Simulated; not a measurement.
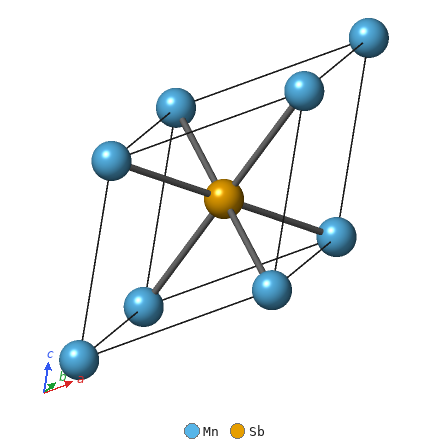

System: MnSb, space group Fm-3m (No. 225). The picture shows the cell.

The given structure:
```yaml
crystal:
  lattice:
    - [0.00000, 2.79502, 2.79502]
    - [2.79502, 0.00000, 2.79502]
    - [2.79502, 2.79502, 0.00000]
  atoms:
    - { symbol: Mn, position: [0.00000, 0.00000, 0.00000] }
    - { symbol: Sb, position: [0.50000, 0.50000, 0.50000] }
```

Method: several magnetic starts of one crystal ranked with cell and atoms relaxed in each order, signs over the magnetic atoms (u up, d down), a propagation vector with a half doubling the cell with reversed moments; plane-wave DFT of a periodic cell. Level: PBE.

cell charge 0 e; exact exchange fraction 0; potentials PAW default; wave cutoff 420 eV; k mesh 14x14x14; k shift none; occupation rule Gaussian; occupation width 0.1 eV.

The k mesh is that of the cell as given; doubled cells use half as many points along the doubled vectors; key: 1 = non-magnetic; 2 = ferromagnetic; 3 = antiferromagnetic doubled q=(0 1/2 1/2).

What does the calculation give for the energy above the lowest of each magnetic start?

Among these starts the lowest is no. 2; the next, no. 3, is 19 meV/atom higher. In rising order: no. 2 (0), no. 3 (19), no. 1 (577), in meV/atom. The largest site moment, in μB, is 0.000 for no. 1, 3.784 for no. 2 and 3.658 for no. 3. The final order is non-magnetic for no. 1, ferromagnetic for no. 2 and antiferromagnetic for no. 3.

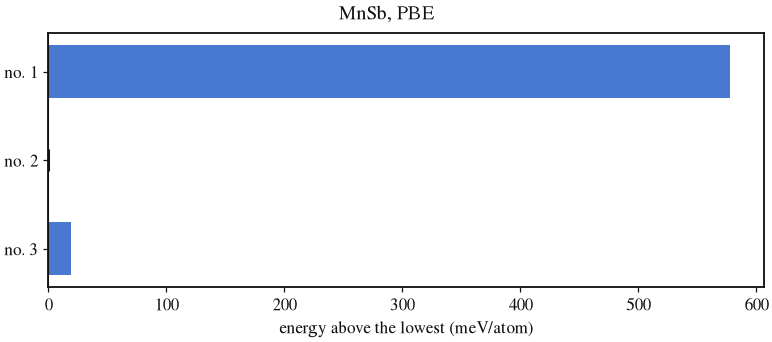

Cost: 3 timed runs behind this (PBE cell relaxation; inputs of 2 to 4 atoms) needed 28 s to 2.4 min of wall time each, on one thread of Arm Neoverse V2. Launch command: `dft run input.yaml --threads 1 --pin off --max-ram 2560MiB --backend cpu --events-out ev --progress --plain --runs-dir out`. The hosts were shared, so the times are rough. The program was a development build.
